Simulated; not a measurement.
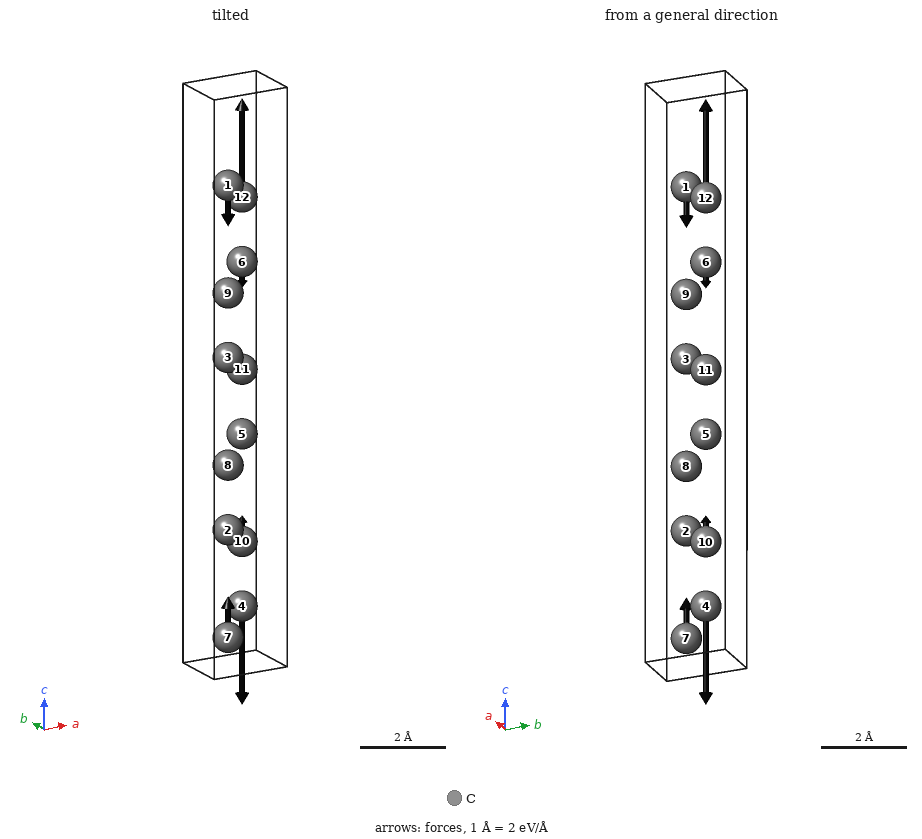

View slightly off an axis and from a general direction, drawn as a spheres-only model. The lines enclose the simulation cell; boundary atoms appear with their images. The arrows are the computed forces on the atoms.

System: C. The numbers come from an electronic-structure code, DFT PBE, scalar-relativistic, plane waves, PAW, using wavefunction cutoff 420 eV, k-points on a 10×10×2 grid, Gaussian smearing of 0.05 eV, no spin polarisation.

**Has this structure been optimised to equilibrium?**

No. The atoms still feel forces of up to about 4 eV/Å, far above a usual threshold of 0.01 to 0.03 eV/Å.

**Identify the atom with the maximum force.**

C4 and C12, about 4 eV/Å.

The cell started as an entry, possibly a prediction, of the Crystallography Open Database. The crystal was then opened or pressed together across a cut. The program was used for an electronic-structure calculation on it.

Run time: the PBE single point behind this (12 atoms in its input) took 3.1 s on 2 threads of Arm Neoverse V2, with a peak memory of 0.32 GiB. The host was shared with other jobs. The program was a development build.
